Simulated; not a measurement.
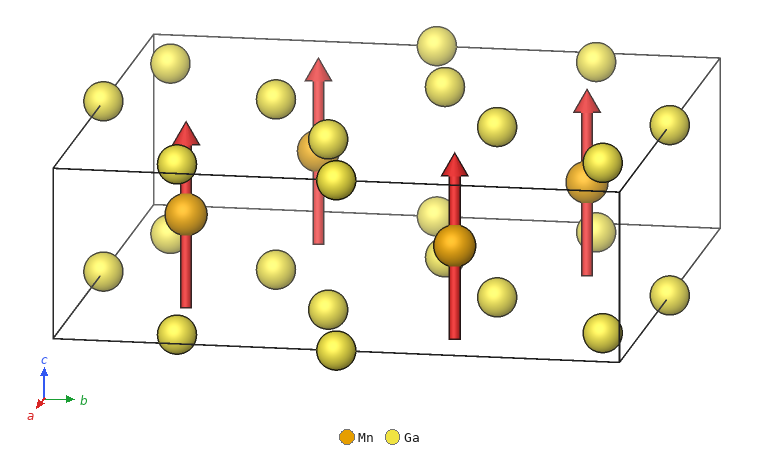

The crystal in a spheres-only representation, seen slightly off an axis. Lines trace the edges of the simulation cell. Arrows are the site magnetic moments above 0.25 μB; longer means larger, and red and blue are up and down (without spin-orbit coupling the axis itself is arbitrary).

This is the state reached for Mn2Ga5. Computational set-up: DFT PBEsol, scalar-relativistic, plane waves, PAW, a cutoff energy of 420 eV, k-grid 4×4×14, Gaussian smearing of 0.1 eV, collinear spins.

What order do the moments form, and how large are they?

Ferromagnetic (within this cell). Site moments: 4 Mn +2.4 μB. The net spin moment of the whole cell is 9.1 μB, including what lies between the atoms and on sites without an arrow.

Starting structure: a structure based on an entry of the Crystallography Open Database. It was relaxed at fixed volume with DFT PBEsol, scalar-relativistic, plane waves, PAW.

At this level of theory the run's own cell isn't at rest (stretched, at -9 GPa), so its distances can differ from those at equilibrium, the more so the softer the solid, and its magnetic state may change on relaxation.

The PBEsol fixed-volume relaxation behind this (14 atoms in its input) took 1.8 min on 4 threads of AMD EPYC 9R45 (Zen 5), with a peak memory of 2.2 GiB. Command: `dft run input.yaml --threads 4 --pin off --max-ram 10240MiB --backend cpu --events-out ev --progress --plain --runs-dir out`. The host was shared, and the program was a development build.
